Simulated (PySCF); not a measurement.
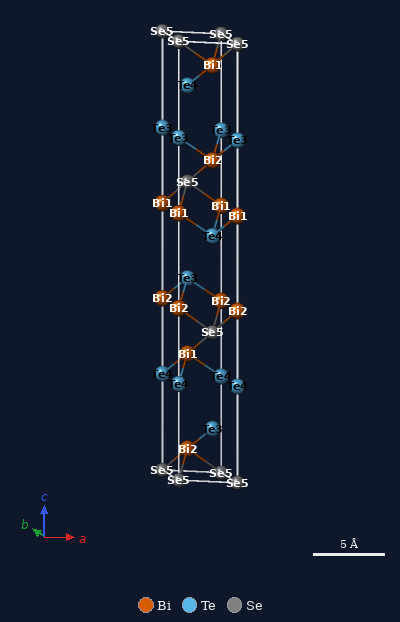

*The structure as given in the input (ball-and-stick view of the cell 3 times as large as that of the calculation, set on its symmetry axes, seen slightly off an axis; atoms are numbered from 1 in the order of the input). An atom can appear more than once, as a periodic image.*

Run report: Bi2Te2Se, band-structure run

- system: Bi2Te2Se (R-3m, 5 atoms in the cell)
- method: Kohn-Sham DFT of a periodic cell in Gaussian orbitals, LDA, DZVP-MOLOPT-SR/GTH-PBE (PySCF 2.14.0)

The structure derives from a Materials Project entry. The run did not end well. It belongs to a series of runs on one base structure; here: functional = LDA.

### Input file
```python
import json
import numpy as np
from pyscf.pbc import gto, scf, dft, df
from pyscf.pbc.tools import pyscf_ase
from ase.spacegroup import crystal

atoms = crystal(['Bi', 'Te', 'Se'], [[0.6666666667, 0.3333333333, 0.7250545733], [0.0, 0.0, 0.78040487], [0.0, 0.0, 0.0]],
                spacegroup=166, setting=1, cellpar=[4.32193752, 4.32193752, 31.75671376, 90.0, 90.0, 120.0], primitive_cell=True)  # R-3m: Bi 6c, Te 6c, Se 3a
cell = pyscf_ase.cell_from_ase(atoms)
cell.basis = {'Bi': 'DZVP-MOLOPT-SR-GTH-q5', 'Se': 'DZVP-MOLOPT-SR-GTH-q6', 'Te': 'DZVP-MOLOPT-SR-GTH-q6'}
cell.pseudo = {'Bi': 'GTH-PBE-q5', 'Se': 'GTH-PBE-q6', 'Te': 'GTH-PBE-q6'}
cell.ke_cutoff = 50  # hartree
cell.exp_to_discard = 0.02
cell.precision = 1e-08
cell.space_group_symmetry = True
cell.symmorphic = False
cell.max_memory = 5880  # MB
cell.verbose = 4
cell.build()

res = {}
kpts = cell.make_kpts([2, 2, 2], space_group_symmetry=True, time_reversal_symmetry=True)
cell.space_group_symmetry = False  # the mesh holds the operations; no search on the supercells of the integral code
mf = dft.KRKS(cell, kpts, xc='LDA_X,LDA_C_PW')
mf = mf.multigrid_numint()
mf = mf.smearing(sigma=0.00183747, method='fermi')  # hartree
mf.conv_tol = 1e-07
mf.max_cycle = 60

atoms.calc = pyscf_ase.PySCF(method=mf)
print('ASE energy = %.8f eV' % atoms.get_potential_energy())
mf = atoms.calc.method_scan
res.update(converged=bool(mf.converged), e_tot=mf.e_tot, nelec=cell.nelectron, nao=cell.nao, mesh=list(map(int, cell.mesh)), a=cell.lattice_vectors().tolist(), coords=cell.atom_coords().tolist(),
           mo_energy=[np.real(x).tolist() for x in mf.mo_energy], mo_occ=[np.real(x).tolist() for x in mf.mo_occ])
res.update(e_free=mf.e_free, e_zero=mf.e_zero)
res.update(kpts=kpts.kpts_scaled_ibz.tolist(), weights=kpts.weights_ibz.tolist())
res['parts'] = {k: float(np.real(v)) for k, v in mf.scf_summary.items() if np.isscalar(v)}
json.dump(res, open('results.json', 'w'))
if not mf.converged:
    raise SystemExit('SCF not converged')

print('levels (eV)')
for i, kp in enumerate(res['kpts'][:40]):
    print('k %7.4f %7.4f %7.4f  ' % tuple(kp), ' '.join('%.3f' % (x * 27.211386) for x in res['mo_energy'][i][:19]))

mf = mf.to_khf()  # unfold to the whole mesh
kpts = mf.kpts
# Mulliken populations
dm, s = np.asarray(mf.make_rdm1()), np.asarray(mf.get_ovlp())
sites = cell.aoslice_by_atom()[:, 2:]
tot = np.einsum('kij,kji->i', dm, s).real / len(kpts)
res['mulliken'] = [cell.atom_charge(i) - tot[a0:a1].sum() for i, (a0, a1) in enumerate(sites)]
print('Mulliken charges', np.round(res['mulliken'], 5))

path = pyscf_ase.bandpath(cell, npoints=40)
scaled = path.kpts
e_kn = mf.get_bands(cell.get_abs_kpts(scaled))[0]
res.update(band_k=np.asarray(scaled).tolist(), bands=np.asarray(e_kn).real.tolist())
for kp, e in zip(scaled, np.asarray(e_kn).real):
    print('k %7.4f %7.4f %7.4f  ' % tuple(kp), ' '.join('%8.3f' % (x * 27.211386) for x in e[:20]))
res['done'] = True
json.dump(res, open('results.json', 'w'))
```

Launch command:
```bash
OMP_NUM_THREADS=4 python -u run.py > log
```

### Output
```
Discarded 0 diffused primitive functions, 0 contracted functions

PySCF version 2.14.0

[INPUT] verbose = 4
[INPUT] num. atoms = 5
[INPUT] num. electrons = 28
[INPUT] charge = 0
[INPUT] spin (= nelec alpha-beta = 2S) = 0
[INPUT] symmetry False subgroup None
[INPUT] Mole.unit = angstrom
[INPUT] Symbol           X                Y                Z      unit          X                Y                Z       unit  Magmom
[INPUT]  1 Bi    -0.000000000216   0.000000000125  19.316934468666 AA   -0.000000000408   0.000000000236  36.503715711950 Bohr   0.0
[INPUT]  2 Bi     0.000000000216  -0.000000000125  12.439779291334 AA    0.000000000408  -0.000000000236  23.507775910657 Bohr   0.0
[INPUT]  3 Te     0.000000000000   0.000000000000  24.783094073500 AA    0.000000000000   0.000000000000  46.833260318247 Bohr   0.0
[INPUT]  4 Te     0.000000000000   0.000000000000   6.973619686500 AA    0.000000000000   0.000000000000  13.178231304360 Bohr   0.0
[INPUT]  5 Se     0.000000000000   0.000000000000   0.000000000000 AA    0.000000000000   0.000000000000   0.000000000000 Bohr   0.0

nuclear repulsion = -34.7622294637963
number of shells = 15
number of NR pGTOs = 216
number of NR cGTOs = 65
basis = {'Bi': 'DZVP-MOLOPT-SR-GTH-q5', 'Se': 'DZVP-MOLOPT-SR-GTH-q6', 'Te': 'DZVP-MOLOPT-SR-GTH-q6'}
ecp = {}
lattice vectors  a1 [4.083639120, 2.357690145, 20.003830541]
                 a2 [-4.083639120, 2.357690145, 20.003830541]
                 a3 [-0.000000000, -4.715380291, 20.003830541]
dimension = 3
low_dim_ft_type = None
Cell volume = 1155.58
exp_to_discard = 0.02
rcut = 29.954154198327636 (nimgs = [5 5 5])
precision = 1e-08
pseudo = {'Bi': 'GTH-PBE-q5', 'Se': 'GTH-PBE-q6', 'Te': 'GTH-PBE-q6'}
ke_cutoff = 50
    = [67 67 67] mesh (300763 PWs)
[Cell] Point group symbol:  -3m
time reversal: False
k-points in IBZ                         weights
  0:  0.000000,  0.000000,  0.000000    1/8
  1:  0.500000,  0.000000, -0.000000    3/8
  2:  0.500000,  0.500000, -0.000000    3/8
  3:  0.500000,  0.500000,  0.500000    1/8
Create scanner for <class 'pyscf.pbc.scf.smearing.SmearingKsymAdaptedKRKS'>
Set new lattice vectors
[[ 2.16096876e+00  1.24763590e+00  1.05855713e+01]
 [-2.16096876e+00  1.24763590e+00  1.05855713e+01]
 [-5.24061119e-16 -2.49527179e+00  1.05855713e+01]]
New geometry
   1 Bi    -0.000000000216   0.000000000125  19.316934468666 AA   -0.000000000408   0.000000000236  36.503715711950 Bohr
   2 Bi     0.000000000216  -0.000000000125  12.439779291334 AA    0.000000000408  -0.000000000236  23.507775910657 Bohr
   3 Te     0.000000000000   0.000000000000  24.783094073500 AA    0.000000000000   0.000000000000  46.833260318247 Bohr
   4 Te     0.000000000000   0.000000000000   6.973619686500 AA    0.000000000000   0.000000000000  13.178231304360 Bohr
   5 Se     0.000000000000   0.000000000000   0.000000000000 AA    0.000000000000   0.000000000000   0.000000000000 Bohr
Discarded 0 diffused primitive functions, 0 contracted functions
time reversal: False
k-points in IBZ                         weights
  0:  0.000000,  0.000000,  0.000000    1/8
  1: -0.000000, -0.000000,  0.500000    1/8
  2:  0.000000,  0.500000,  0.000000    1/8
  3:  0.000000,  0.500000,  0.500000    1/8
  4:  0.500000,  0.000000, -0.000000    1/8
  5:  0.500000,  0.000000,  0.500000    1/8
  6:  0.500000,  0.500000, -0.000000    1/8
  7:  0.500000,  0.500000,  0.500000    1/8
time reversal: False
k-points in IBZ                         weights
  0:  0.000000,  0.000000,  0.000000    1/8
  1: -0.000000, -0.000000,  0.500000    1/8
  2:  0.000000,  0.500000,  0.000000    1/8
  3:  0.000000,  0.500000,  0.500000    1/8
  4:  0.500000,  0.000000, -0.000000    1/8
  5:  0.500000,  0.000000,  0.500000    1/8
  6:  0.500000,  0.500000, -0.000000    1/8
  7:  0.500000,  0.500000,  0.500000    1/8

******** <class 'pyscf.scf.hf.SmearingKsymAdaptedKRKS_Scanner'> ********
method = SmearingKsymAdaptedKRKS_Scanner
initial guess = minao
damping factor = 0
level_shift factor = 0
DIIS = <class 'pyscf.scf.diis.CDIIS'>
diis_start_cycle = 1
diis_space = 8
diis_damp = 0
SCF conv_tol = 1e-07
SCF conv_tol_grad = None
SCF max_cycles = 60
direct_scf = True
direct_scf_tol = 1e-13

******** PBC SCF flags ********
N kpts (BZ) = 8
N kpts (IBZ) = 8
Exchange divergence treatment (exxdiv) = ewald
    madelung (= occupied orbital energy shift) = 0.07663338064960726
    Total energy shift due to Ewald probe charge = -1/2 * Nelec*madelung = -1.07286732909
DF object = <pyscf.pbc.df.fft.FFTDF object>
XC functionals = LDA_X,LDA_C_PW
small_rho_cutoff = 0
Uniform grid, mesh = [67 67 67]
Set gradient conv threshold to 0.000316228
nelec by numeric integration = 27.998433231201965
init E= -36.5515716136951
    sigma = 0.00183747  Optimized mu = 0.202688004739  entropy = 0.0260840526887
```

### Outcome

| quantity | value |
| --- | --- |
| outcome | stopped at the time limit |
| space group (tolerance 0.01 Å) | R-3m (166) |
| hardware | 4 threads of Intel Xeon @ 2.50GHz (Skylake/Cascade Lake), 189 GiB of memory available, shared host |
| wall time | 18 min (CPU time 69 min) |
| peak memory | 0.78 GiB |

### Diagnosis

The run was cut off by its time limit, so the output is incomplete. Points of doubt noted for this run: coarse mesh.
